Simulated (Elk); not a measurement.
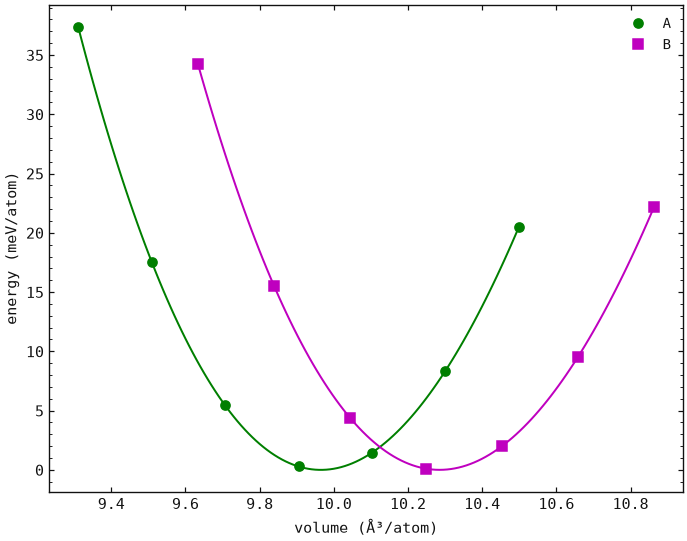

The figure compares two calculations of the energy against volume, each curve from its own zero. The first is for ZrB₂, space group P6/mmm (No. 191).

The cell holds 3 atoms.

How it was computed, with Elk 11.2.3 (patched build): all-electron LAPW DFT, no spin polarisation; energies at scaled volumes of the given cell, shape and fractions fixed, counted from the fit's minimum, third-order Birch-Murnaghan fit. Level: PBE.

- k mesh: 10×10×8
- occupations: Fermi–Dirac
- smearing width: 0.05 eV
- potentials: APW+lo converged
- program settings: rgkmax 10

In the second, Zr is replaced by Hf on all its sites, which gives HfB₂ in the same structure.

Which of A and B is the second calculation, and what did the change do?

Answer. A. The equilibrium volume falls from 10.29 to 9.96 Å³/atom (−3.2 %) and the bulk modulus rises from 239 to 250 GPa (+4.6 %).

For both, limits of the calculation: the atomic fractions, and in a volume scan the shape, are frozen while scaling, which makes layered, chain and framework solids too stiff.

V0 and the bulk modulus come from third-order Birch–Murnaghan fits.

Timing: of two timed runs behind this (PBE equation of state; inputs of 3 atoms), the shorter needed 7.9 min of wall time and the longer 13 min, on 4 threads of Arm Neoverse V1 or Intel Xeon Platinum 8488C (Sapphire Rapids). Launch command: `OMP_NUM_THREADS=4 elk`. The hosts were shared, so the times are rough.
